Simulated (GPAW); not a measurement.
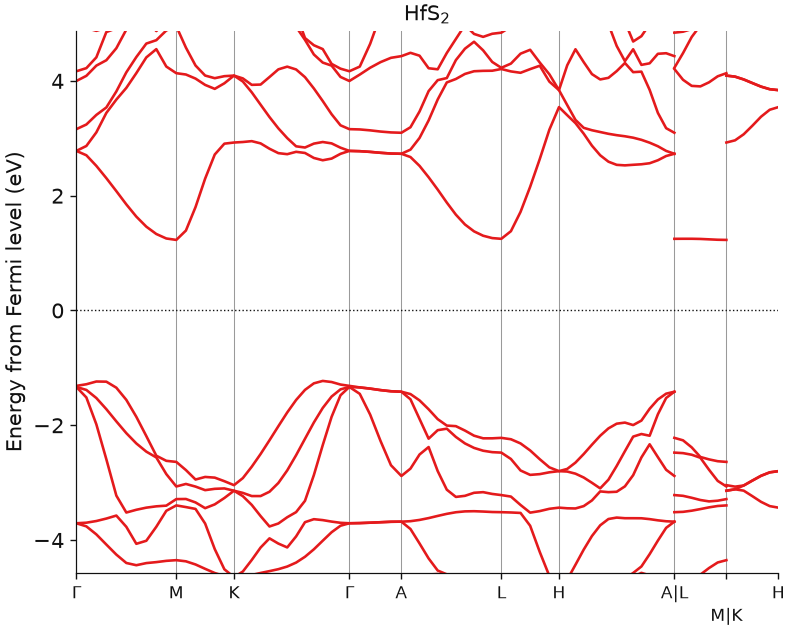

What does this figure show?

Band structure of CdI2-type HfS₂, space group P-3m1, 3 atoms in the cell (a = 3.640 Å, c = 6.056 Å (hexagonal axes)). Level of theory: PBEsol, Hf d U = 8 eV, PAW data sets generated in the run's folder for this functional, no spin polarisation, no spin-orbit coupling, 8×8×5 k mesh, 600 eV cutoff, Fermi-Dirac smearing of 0.05 eV; code GPAW 26.7.0. Energies are counted from the Fermi level.

A semiconductor. The gap along this path is 2.46 eV and indirect, from the valence-band top between K and Γ to the conduction-band bottom at M; the smallest direct gap is 3.41 eV, between Γ and M. At L the lowest conduction band lies only 0.02 eV higher. At Γ the top valence band lies only 0.09 eV lower. The top valence band spans 1.8 eV and the lowest conduction band 2.3 eV. The direct gaps are 4.15 eV at A, 4.09 eV at Γ and 3.87 eV at M.

Forces of over 1 eV/Å show positions far from the minimum, so gaps and moduli don't describe the material at rest. Spin-orbit coupling is left out, which matters for Hf. The cell is at 9 GPa in this functional. The cell is a database's computed one.

The PBEsol+U band structure behind this (3 atoms in its input) took 4.3 min of wall time on one thread of Intel Xeon at 2.5 GHz (Skylake/Cascade Lake). The host was shared with other jobs.
